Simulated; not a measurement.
**MoSe2: energy over the lattice constants a and c**

A grid of calculations on MoSe2 (R3m, No. 160; 3 atoms in the cell), to see where the energy is lowest and how it rises around there.

Computed with an electronic-structure code (DFT PBE+D3(BJ), scalar-relativistic, plane waves, PAW, unless a step's input says otherwise).

20 further runs of the same task are left out: 20 set aside as unsound or not needed.

### Step 1. The structure to begin with

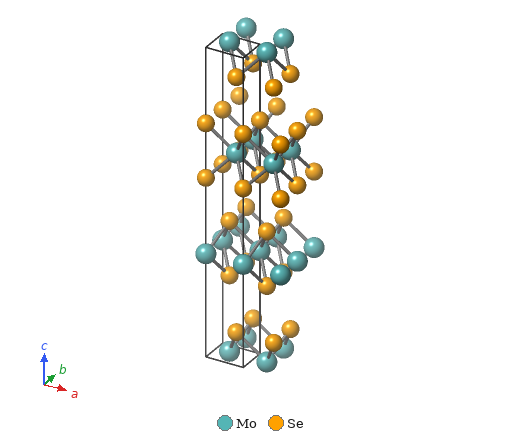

Start, viewed slightly off an axis; molybdenum teal, selenium orange. 2×2×1 cells are drawn. The cell drawn here is the conventional one.

As a file:

```xyz
3
Lattice="1.6412 0.9475 6.3301 -1.6412 0.9475 6.3301 0.0000 -1.8951 6.3301" Properties=species:S:1:pos:R:3 pbc="T T T"
Mo    0.0000    0.0000   12.6638
Se    0.0000    0.0000    4.6617
Se    0.0000    0.0000    8.0033
```

This cell was relaxed beforehand with the same method: volume 19.69 Å³/atom, gap on the mesh 0.85 eV.

### Step 2. Setting up the map

The energy is mapped over the lattice constants a and c of the conventional cell.

- lattice constant a (and b): 7 values from 3.118 to 3.446 Å
- lattice constant c: 7 values from 16.26 to 21.73 Å

Nothing else is relaxed (fractional coordinates fixed). Energies count from the relaxed crystal. Points are written as (first, second).

Below, 8 of the grid's runs; all are launched alike.

### Step 3. The run at (3.173 Å, 18.08 Å)

input.yaml reads:

```yaml
crystal:
  lattice:
    - [1.58645, 0.9159373345, 6.0263]
    - [-1.58645, 0.9159373345, 6.0263]
    - [0.0, -1.8318746691, 6.0263]
  atoms:
    - { symbol: Mo, position: [0.6668514885, 0.6668514885, 0.6668514885] }
    - { symbol: Se, position: [0.2454751584, 0.2454751584, 0.2454751584] }
    - { symbol: Se, position: [0.4214400198, 0.4214400198, 0.4214400198] }
basis:
  ecutwfc: 420
kpoints:
  mp_grid: { grid: [9, 9, 9] }
hamiltonian:
  xc: pbe
  pseudopotentials: { kind: paw, paw: { folder: soft_1 } }
  dispersion: d3bj
scf:
  occupations: { method: gaussian, width: 0.05 }
output:
  forces: true
  stress: true
  eigenvalues: true
```

Launch:

```console
$ dft run input.yaml --threads 1 --pin off --max-ram 2048MiB --backend cpu --events-out ev --progress --plain --runs-dir out
```

The program printed (excerpt; [...] marks lines left out):

```text
Warning: RAYON_NUM_THREADS=1 ignored (pool sized by the plan → 1); use --threads N
[...]
Pseudopotentials: kind: paw
Pseudopotential: Mo, paw, valence charge 14, recommended cutoff 420 eV (normal), <dir>
Pseudopotential: Se, paw, valence charge 16, recommended cutoff 420 eV (normal), <dir>
Functional definition: PBE
[...]
Crystal: 3 atoms, lattice volume = 52.540 Å³
Basis set: ecut = 420 eV, 1011 PW (Γ), FFT grids on a1−a3, a2−a3, a3, exchange–correlation on 48×48×90 points (8 copies of the dense FFT grid, shifted against one another)
Bands: 28, of which v1, the nominal top of the filled ones, is band 23 counted from 1 (22 counted from 0)
Symmetry: 6 space group operations
Space group: R3m (ITA 160), of the structure as read, at distance tolerance 3.7e-5 Å
k-points: 85 of 729 (time reversal used)
[...]
SCF iter   1: F=—  HF=-15898.008587 eV  |F-HF|=—  |Δ(HF+E_count)|=         —  Δρ=4.58e-2  dr2=3.22e0  ethr=3.10e-3  ⟨swp⟩=6.0  Hψ=9765  notcnv=0
[...]
SCF iter   7: F=-15897.255119 eV  HF=-15897.255119 eV  |F-HF|=1.43e-8  |Δ(HF+E_count)|=   3.19e-7  Δρ=1.16e-5  dr2=6.03e-8  ethr=2.17e-10  ⟨swp⟩=11.3  Hψ=12531  notcnv=0
[...]
SCF converged after 7 iterations
Free energy (F): -15897.255119 eV
[...]
E sigma→0 (E₀):  -15897.255119 eV
Fermi energy:    15.377841 eV
[...]
--- Forces (eV/Å), atoms counted from 1 ---
  atom   1  Mo    -0.00000000    -0.00000000     0.00453611
  atom   2  Se    -0.00000000     0.00000000    -2.23959937
  atom   3  Se     0.00000000    -0.00000000     2.23509963
[...]
--- Stress (GPa, compression-positive) ---
       18.437800       0.000000       0.000000
        0.000000      18.437800      -0.000000
        0.000000      -0.000000      24.618551
  P = ⅓ Tr σ = 20.4981 GPa (204.981 kbar)
--- Band table (eV; the first three rows and the last of 85) ---
[...]
```

Run time: 22 s. Hardware: 1 thread of Arm Neoverse N1, shared host; peak memory 0.36 GiB.

That is 128 meV/atom from the zero.

### Step 4. The run at (3.228 Å, 18.99 Å)

Changes to input.yaml since step 3:

```diff
@@ -2,5 +2,5 @@
   lattice:
-    - [1.58645, 0.9159373345, 6.0263]
-    - [-1.58645, 0.9159373345, 6.0263]
-    - [0.0, -1.8318746691, 6.0263]
+    - [1.61385, 0.9317567319, 6.3301341067]
+    - [-1.61385, 0.9317567319, 6.3301341067]
+    - [0.0, -1.8635134639, 6.3301341067]
   atoms:
```

Launch:

```console
$ dft run input.yaml --threads 1 --pin off --max-ram 2048MiB --backend cpu --events-out ev --progress --plain --runs-dir out
```

The program printed (excerpt; [...] marks lines left out):

```text
Warning: RAYON_NUM_THREADS=1 ignored (pool sized by the plan → 1); use --threads N
[...]
[... 4 set-up lines as earlier in the session ...]
[...]
Crystal: 3 atoms, lattice volume = 57.112 Å³
Basis set: ecut = 420 eV, 1167 PW (Γ), FFT grids on a1−a3, a2−a3, a3, exchange–correlation on 48×48×90 points (8 copies of the dense FFT grid, shifted against one another)
Bands: 28, of which v1, the nominal top of the filled ones, is band 23 counted from 1 (22 counted from 0)
[... 1 set-up line as earlier in the session ...]
Space group: R3m (ITA 160), of the structure as read, at distance tolerance 3.9e-5 Å
k-points: 85 of 729 (time reversal used)
[...]
SCF iter   1: F=—  HF=-15898.379700 eV  |F-HF|=—  |Δ(HF+E_count)|=         —  Δρ=4.35e-2  dr2=3.29e0  ethr=3.10e-3  ⟨swp⟩=6.0  Hψ=9517  notcnv=0
[...]
SCF iter   9: F=-15897.610242 eV  HF=-15897.610242 eV  |F-HF|=7.11e-9  |Δ(HF+E_count)|=   2.49e-7  Δρ=5.19e-6  dr2=1.11e-8  ethr=2.17e-10  ⟨swp⟩=5.0  Hψ=9873  notcnv=0
[...]
SCF converged after 9 iterations
Free energy (F): -15897.610242 eV
[...]
E sigma→0 (E₀):  -15897.610242 eV
Fermi energy:    13.563382 eV
[...]
--- Forces (eV/Å), atoms counted from 1 ---
  atom   1  Mo    -0.00000000    -0.00000000     0.00078209
  atom   2  Se    -0.00000000     0.00000000    -0.32693586
  atom   3  Se     0.00000000    -0.00000000     0.32615597
[...]
--- Stress (GPa, compression-positive) ---
        5.099366       0.000000       0.000000
        0.000000       5.099366       0.000000
        0.000000       0.000000       3.347224
  P = ⅓ Tr σ = 4.5153 GPa (45.153 kbar)
--- Band table (eV; the first three rows and the last of 85) ---
[...]
```

Wall time 25 s (1 thread of Arm Neoverse N1, shared host); peak memory 0.36 GiB.

On the map this point reads 10 meV/atom.

### Step 5. Point (3.173 Å, 16.26 Å)

Changes to input.yaml since step 4:

```diff
@@ -2,5 +2,5 @@
   lattice:
-    - [1.61385, 0.9317567319, 6.3301341067]
-    - [-1.61385, 0.9317567319, 6.3301341067]
-    - [0.0, -1.8635134639, 6.3301341067]
+    - [1.58645, 0.9159373345, 5.4186]
+    - [-1.58645, 0.9159373345, 5.4186]
+    - [0.0, -1.8318746691, 5.4186]
   atoms:
```

Launch:

```console
$ dft run input.yaml --threads 1 --pin off --max-ram 2048MiB --backend cpu --events-out ev --progress --plain --runs-dir out
```

The program printed (excerpt; [...] marks lines left out):

```text
[...]
SCF converged after 10 iterations
Free energy (F): -15895.728426 eV
[...]
E sigma→0 (E₀):  -15895.728128 eV
Entropy (-TS):   -0.000598 eV (-0.199 meV/atom)
Fermi energy:    17.638259 eV
[...]
--- Forces (eV/Å), atoms counted from 1 ---
  atom   1  Mo     0.00000000    -0.00000000     0.02670231
  atom   2  Se     0.00000000     0.00000000    -6.06646049
  atom   3  Se     0.00000000    -0.00000000     6.03975440
[...]
--- Stress (GPa, compression-positive) ---
       42.705991       0.000000       0.000000
        0.000000      42.705991      -0.000000
        0.000000      -0.000000      69.593518
  P = ⅓ Tr σ = 51.6685 GPa (516.685 kbar)
--- Band table (eV; the first three rows and the last of 85) ---
[...]
```

It took 21 s on 1 thread of Arm Neoverse N1, shared host; peak memory 0.35 GiB.

On the map this point reads 637 meV/atom.

### Step 6. Grid point (3.392 Å, 16.26 Å)

Changes to input.yaml since step 5:

```diff
@@ -2,5 +2,5 @@
   lattice:
-    - [1.58645, 0.9159373345, 5.4186]
-    - [-1.58645, 0.9159373345, 5.4186]
-    - [0.0, -1.8318746691, 5.4186]
+    - [1.6959, 0.9791283215, 5.4186]
+    - [-1.6959, 0.9791283215, 5.4186]
+    - [0.0, -1.9582566431, 5.4186]
   atoms:
```

Launch:

```console
$ dft run input.yaml --threads 1 --pin off --max-ram 2048MiB --backend cpu --events-out ev --progress --plain --runs-dir out
```

The program printed (excerpt; [...] marks lines left out):

```text
Warning: RAYON_NUM_THREADS=1 ignored (pool sized by the plan → 1); use --threads N
[...]
[... 4 set-up lines as earlier in the session ...]
[...]
Crystal: 3 atoms, lattice volume = 53.986 Å³
Basis set: ecut = 420 eV, 1057 PW (Γ), FFT grids on a1−a3, a2−a3, a3, exchange–correlation on 48×48×80 points (8 copies of the dense FFT grid, shifted against one another)
Bands: 28, of which v1, the nominal top of the filled ones, is band 23 counted from 1 (22 counted from 0)
[... 1 set-up line as earlier in the session ...]
Space group: R3m (ITA 160), of the structure as read, at distance tolerance 3.8e-5 Å
k-points: 85 of 729 (time reversal used)
[...]
SCF iter   1: F=—  HF=-15897.101145 eV  |F-HF|=—  |Δ(HF+E_count)|=         —  Δρ=4.24e-2  dr2=1.40e0  ethr=3.10e-3  ⟨swp⟩=5.9  Hψ=9511  notcnv=0
[...]
SCF iter   9: F=-15896.734219 eV  HF=-15896.734219 eV  |F-HF|=2.48e-8  |Δ(HF+E_count)|=   7.03e-7  Δρ=1.36e-5  dr2=8.56e-8  ethr=2.17e-10  ⟨swp⟩=7.8  Hψ=11164  notcnv=0
[...]
SCF converged after 9 iterations
Free energy (F): -15896.734219 eV
[...]
E sigma→0 (E₀):  -15896.733399 eV
Entropy (-TS):   -0.001639 eV (-0.546 meV/atom)
Fermi energy:    14.829830 eV
[...]
--- Forces (eV/Å), atoms counted from 1 ---
  atom   1  Mo     0.00000000    -0.00000000     0.04719586
  atom   2  Se     0.00000000     0.00000000    -3.60573925
  atom   3  Se     0.00000000    -0.00000000     3.55862736
[...]
--- Stress (GPa, compression-positive) ---
        8.804595       0.000000       0.000000
        0.000000       8.804595      -0.000000
        0.000000      -0.000000      37.467088
  P = ⅓ Tr σ = 18.3588 GPa (183.588 kbar)
--- Band table (eV; the first three rows and the last of 85) ---
[...]
```

Wall time 22 s (1 thread of Arm Neoverse N1, shared host); peak memory 0.36 GiB.

Energy on the map's scale: 302 meV/atom.

### Step 7. The run at (3.282 Å, 16.26 Å)

Changes to input.yaml since step 6:

```diff
@@ -2,5 +2,5 @@
   lattice:
-    - [1.6959, 0.9791283215, 5.4186]
-    - [-1.6959, 0.9791283215, 5.4186]
-    - [0.0, -1.9582566431, 5.4186]
+    - [1.6411803872, 0.9475359383, 5.4186]
+    - [-1.6411803872, 0.9475359383, 5.4186]
+    - [0.0, -1.8950718767, 5.4186]
   atoms:
```

Launch:

```console
$ dft run input.yaml --threads 1 --pin off --max-ram 2048MiB --backend cpu --events-out ev --progress --plain --runs-dir out
```

The program printed (excerpt; [...] marks lines left out):

```text
[...]
SCF converged after 10 iterations
Free energy (F): -15896.400296 eV
[...]
E sigma→0 (E₀):  -15896.400077 eV
Entropy (-TS):   -0.000439 eV (-0.146 meV/atom)
Fermi energy:    16.225170 eV
[...]
--- Forces (eV/Å), atoms counted from 1 ---
  atom   1  Mo     0.00000000    -0.00000000     0.02534040
  atom   2  Se     0.00000000     0.00000000    -4.73505806
  atom   3  Se     0.00000000    -0.00000000     4.70973797
[...]
--- Stress (GPa, compression-positive) ---
       23.244066       0.000000       0.000000
        0.000000      23.244066      -0.000000
        0.000000      -0.000000      51.611941
  P = ⅓ Tr σ = 32.7000 GPa (327.000 kbar)
--- Band table (eV; the first three rows and the last of 85) ---
[...]
```

Wall time 22 s (1 thread of Arm Neoverse N1, shared host); peak memory 0.35 GiB.

That is 413 meV/atom from the zero.

### Step 8. Grid point (3.392 Å, 21.73 Å)

Changes to input.yaml since step 7:

```diff
@@ -2,5 +2,5 @@
   lattice:
-    - [1.6411803872, 0.9475359383, 5.4186]
-    - [-1.6411803872, 0.9475359383, 5.4186]
-    - [0.0, -1.8950718767, 5.4186]
+    - [1.6959, 0.9791283215, 7.2416666667]
+    - [-1.6959, 0.9791283215, 7.2416666667]
+    - [0.0, -1.9582566431, 7.2416666667]
   atoms:
@@ -23 +23,5 @@
   eigenvalues: true
+  write_density: true
+  write_potential: true
+  elf: true
+  volumetric_format: npy
```

Launch:

```console
$ dft run input.yaml --threads 1 --pin off --max-ram 2048MiB --backend cpu --events-out ev --progress --plain --runs-dir out
```

The program printed (excerpt; [...] marks lines left out):

```text
[...]
SCF converged after 10 iterations
Free energy (F): -15896.542747 eV
[...]
E sigma→0 (E₀):  -15896.542747 eV
Fermi energy:    9.456135 eV
[...]
--- Forces (eV/Å), atoms counted from 1 ---
  atom   1  Mo     0.00000000     0.00000000    -0.00303605
  atom   2  Se     0.00000000    -0.00000000     2.93302136
  atom   3  Se     0.00000000     0.00000000    -2.92987394
[...]
--- Stress (GPa, compression-positive) ---
      -12.696282       0.000000       0.000000
        0.000000     -12.696282       0.000000
        0.000000       0.000000     -27.012625
  P = ⅓ Tr σ = -17.4684 GPa (-174.684 kbar)
--- Band table (eV; the first three rows and the last of 85) ---
[...]
```

Run time: 50 s. Hardware: 1 thread of Arm Neoverse N1, shared host; peak memory 0.44 GiB.

Axes a, b and c in the maps are those of this run's conventional cell (a, b, c = 3.392, 3.392, 21.725 Å).

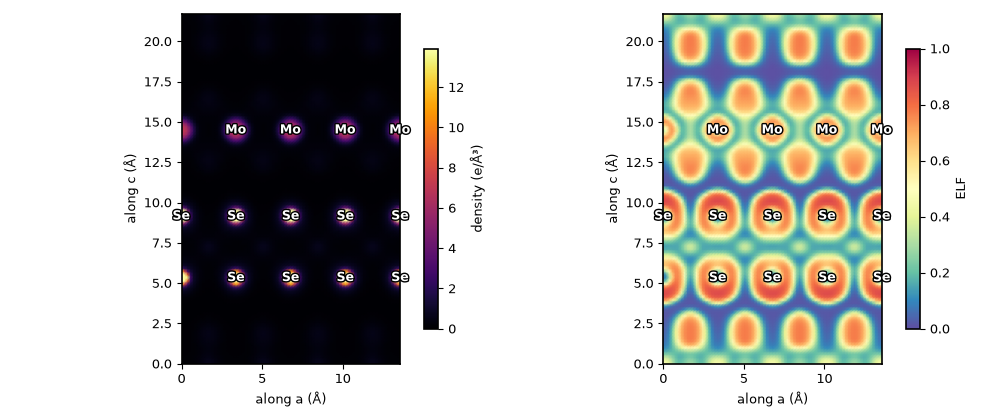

Density (left) and ELF (right) in a lattice plane of the grid's cell (edges 3.39 and 21.73 Å, at 0.000 of the third edge), which holds Mo and Se. Only atoms in the plane are labelled; the density scale stops at 13.92 e/Å³. Both are smooth fields of the valence electrons: close to the nuclei they are not physical.

The highest ELF values outside the cores: 0.87 beside Se, off the lines to its neighbours, 0.9 Å from Se; 0.79 on the Se–Mo line, 0.9 Å from Se; 0.47 between the atoms, 2.0 Å from Mo.

That is 366 meV/atom from the zero.

### Step 9. Point (3.392 Å, 18.99 Å)

Changes to input.yaml since step 8:

```diff
@@ -2,5 +2,5 @@
   lattice:
-    - [1.6959, 0.9791283215, 7.2416666667]
-    - [-1.6959, 0.9791283215, 7.2416666667]
-    - [0.0, -1.9582566431, 7.2416666667]
+    - [1.6959, 0.9791283215, 6.3301341067]
+    - [-1.6959, 0.9791283215, 6.3301341067]
+    - [0.0, -1.9582566431, 6.3301341067]
   atoms:
@@ -23,5 +23 @@
   eigenvalues: true
-  write_density: true
-  write_potential: true
-  elf: true
-  volumetric_format: npy
```

Launch:

```console
$ dft run input.yaml --threads 1 --pin off --max-ram 2048MiB --backend cpu --events-out ev --progress --plain --runs-dir out
```

The program printed (excerpt; [...] marks lines left out):

```text
[...]
SCF converged after 10 iterations
Free energy (F): -15897.534120 eV
[...]
E sigma→0 (E₀):  -15897.534120 eV
Fermi energy:    11.940144 eV
[...]
--- Forces (eV/Å), atoms counted from 1 ---
  atom   1  Mo    -0.00000000     0.00000000    -0.00095144
  atom   2  Se     0.00000000    -0.00000000     0.54322958
  atom   3  Se     0.00000000     0.00000000    -0.54220279
[...]
--- Stress (GPa, compression-positive) ---
       -8.023516       0.000000      -0.000000
        0.000000      -8.023516      -0.000000
        0.000000      -0.000000      -5.085345
  P = ⅓ Tr σ = -7.0441 GPa (-70.441 kbar)
--- Band table (eV; the first three rows and the last of 85) ---
[...]
```

Wall time 28 s (1 thread of Arm Neoverse N1, shared host); peak memory 0.37 GiB.

On the map this point reads 35 meV/atom.

### Step 10. Grid point (3.173 Å, 18.99 Å)

Changes to input.yaml since step 9:

```diff
@@ -2,5 +2,5 @@
   lattice:
-    - [1.6959, 0.9791283215, 6.3301341067]
-    - [-1.6959, 0.9791283215, 6.3301341067]
-    - [0.0, -1.9582566431, 6.3301341067]
+    - [1.58645, 0.9159373345, 6.3301341067]
+    - [-1.58645, 0.9159373345, 6.3301341067]
+    - [0.0, -1.8318746691, 6.3301341067]
   atoms:
```

Launch:

```console
$ dft run input.yaml --threads 1 --pin off --max-ram 2048MiB --backend cpu --events-out ev --progress --plain --runs-dir out
```

The program printed (excerpt; [...] marks lines left out):

```text
[...]
SCF converged after 9 iterations
Free energy (F): -15897.514147 eV
[...]
E sigma→0 (E₀):  -15897.514147 eV
Fermi energy:    14.123355 eV
[...]
--- Forces (eV/Å), atoms counted from 1 ---
  atom   1  Mo     0.00000000    -0.00000000     0.00126752
  atom   2  Se     0.00000000     0.00000000    -0.69602238
  atom   3  Se     0.00000000    -0.00000000     0.69475478
[...]
--- Stress (GPa, compression-positive) ---
       11.088843       0.000000       0.000000
        0.000000      11.088843       0.000000
        0.000000       0.000000       7.349859
  P = ⅓ Tr σ = 9.8425 GPa (98.425 kbar)
--- Band table (eV; the first three rows and the last of 85) ---
[...]
```

Run time: 24 s. Hardware: 1 thread of Arm Neoverse N1, shared host; peak memory 0.36 GiB.

Energy on the map's scale: 42 meV/atom.

### Step 11. Energy over the grid

49 points were computed. Energies in meV/atom, from the relaxed crystal:

```tsv
lattice constant c (Å) ↓, lattice constant a (and b) (Å) →	3.118	3.173	3.228	3.282	3.337	3.392	3.446
21.73	233	226	238	267	310	366	432
20.81	127	107	109	128	163	212	273
19.90	77	41	28	35	59	98	150
18.99	99	42	10	0	9	35	76
18.08	212	128	72	40	30	39	65
17.17	439	321	233	173	137	123	127
16.26	800	637	509	413	345	302	281
```

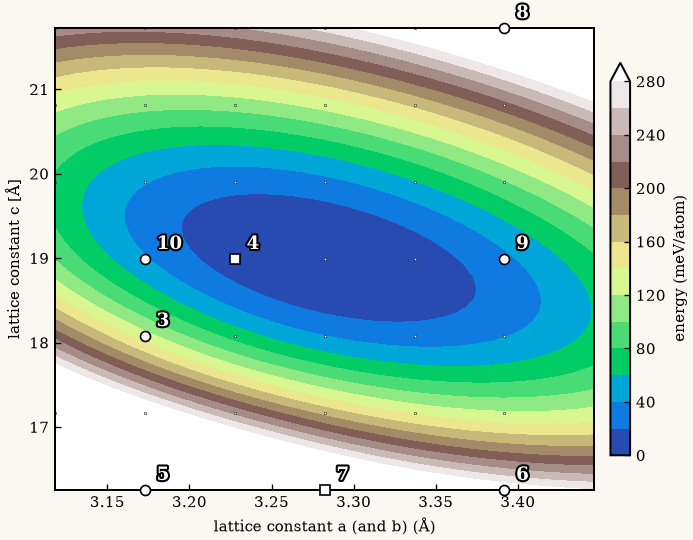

The map; numbers mark the steps of this session that print a point's run. In the figure: filled contours, dots at the grid points, one colour for all values above the top of the scale.

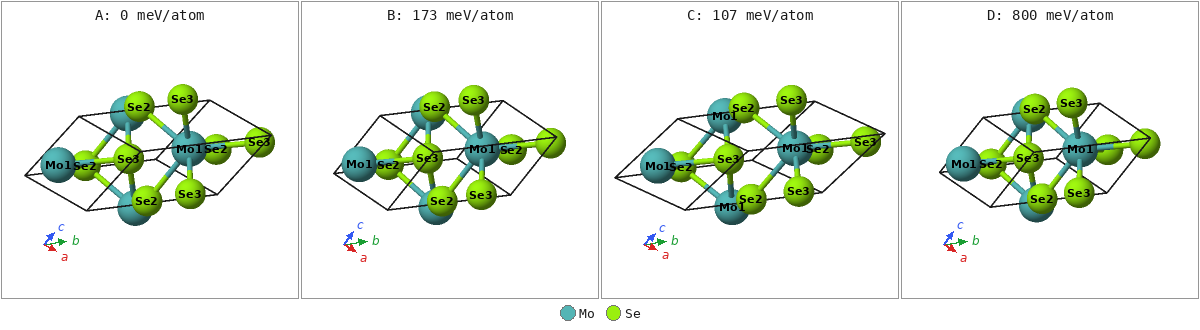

Structures on the grid, at one scale: A at (3.282 Å, 18.99 Å); B at (3.282 Å, 17.17 Å); C at (3.173 Å, 20.81 Å); D at (3.118 Å, 16.26 Å).

On the same grid, largest force on an atom (eV/Å):

```csv
"lattice constant c (Å) ↓, lattice constant a (and b) (Å) →",3.118,3.173,3.228,3.282,3.337,3.392,3.446
21.73,2.2,2.4,2.6,2.7,2.8,2.9,3.0
20.81,1.3,1.6,1.8,2.0,2.2,2.3,2.4
19.90,0.3,0.6,0.9,1.1,1.3,1.5,1.7
18.99,1.1,0.7,0.3,0.0,0.3,0.5,0.8
18.08,2.8,2.2,1.8,1.4,1.0,0.7,0.4
17.17,4.7,4.1,3.5,2.9,2.5,2.0,1.6
16.26,6.9,6.1,5.4,4.7,4.2,3.6,3.1
```

### Step 12. What came out

| quantity | value |
| --- | --- |
| lowest point | (3.282 Å, 18.99 Å), 0 meV/atom |
| highest computed point | (3.118 Å, 16.26 Å), 800 meV/atom above the lowest |
| largest force on an atom (eV/Å) | 0.0 at (3.282 Å, 18.99 Å) to 6.9 at (3.118 Å, 16.26 Å); 0.0 at the lowest point |
| time for all points | 22 min on 1 thread, shared host |

In words: The lowest computed point is at (3.282 Å, 18.99 Å), which is the relaxed crystal itself. No other kind of well shows on this grid. The highest computed point, (3.118 Å, 16.26 Å), lies 800 meV/atom above the lowest. Round the minimum the valley is somewhat tilted: raising lattice constant a (and b) shifts the best value of lattice constant c downwards (coupling k₁₂/√(k₁₁k₂₂) about 0.5). The gap closes in part of the range. A rigid map gives upper bounds: relaxing the other coordinates can only lower a point.

The gaps are Kohn-Sham values of a semilocal functional, not quasiparticle or optical gaps. Such gaps usually fall short of the measured ones.
